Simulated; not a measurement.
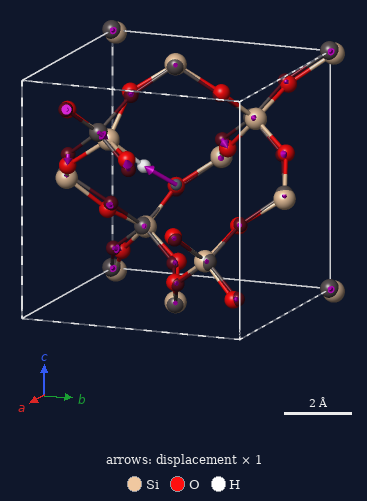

This is a relaxation of a defect cell of composition Si$_{8}$HO$_{16}$ (cell charge −1). The starting structure is drawn faded, the final one solid; purple arrows show the displacements, at their true length.

The picture is a ball-and-stick view of the cell of the calculation (origin shifted), seen slightly off an axis.

Case: H interstitial, charge -1, atoms relaxed.

Method: DFT PBE, scalar-relativistic, plane waves, PAW. (plane-wave cutoff 420 eV; k-point mesh 2 × 2 × 2; occupations gaussian; smearing width 0.02 eV; mesh shifted by (0.5, 0.5, 0.5); no spin polarisation; atoms relaxed in a fixed cell; force threshold 0.02 eV/Å; at most 60 steps)

### Atoms of which element are displaced furthest, and by how much?

Hydrogen: up to 1.23 Å, against 0.62 Å for oxygen.

### Describe the change and its energy.

After 26 accepted moves (27 points after the start) the energy has fallen by 2.037 eV per cell of the calculation. The largest force component goes from 1.2 to 0.02 eV/Å. 1 step only repeated the SCF at the same geometry. The forces were under the threshold at step 6 (counted from 0), but the run went on from there. The atom that moves furthest is the H atom (1.23 Å along [1 −1 1]). By element the largest moves are H 1.23 Å, O 0.62 Å, Si 0.43 Å. The cell stays as it was. Some distances before and after: H–Si 3.182 → 1.532 Å, O–Si 1.626 → 1.766 Å, O–Si 1.626 → 1.706 Å, O–Si 1.626 → 1.576 Å. New near contacts form, among them: H–Si (3.18 → 1.53 Å). Bond angles that change, for instance: Si–O–Si 146.8° → 167.3°, O–Si–O 108.7° → 88.4°, O–Si–O 111.0° → 90.7°.

Limits of the set-up: the periodic images lie only 7.1 Å apart, so the values are limited by the cell's size; the cell is charged, on a uniform background, and energies carry no finite-size correction.

The PBE relaxation behind this (25 atoms in its input) took 2.1 min of wall time on 4 threads of AMD EPYC 7B13 (Zen 3), with a peak memory of 0.95 GiB. The command was `dft run input.yaml --threads 4 --pin off --max-ram 10240MiB --backend cpu --events-out ev --progress --plain --runs-dir out`. The host was shared with other jobs. The program was a development build.
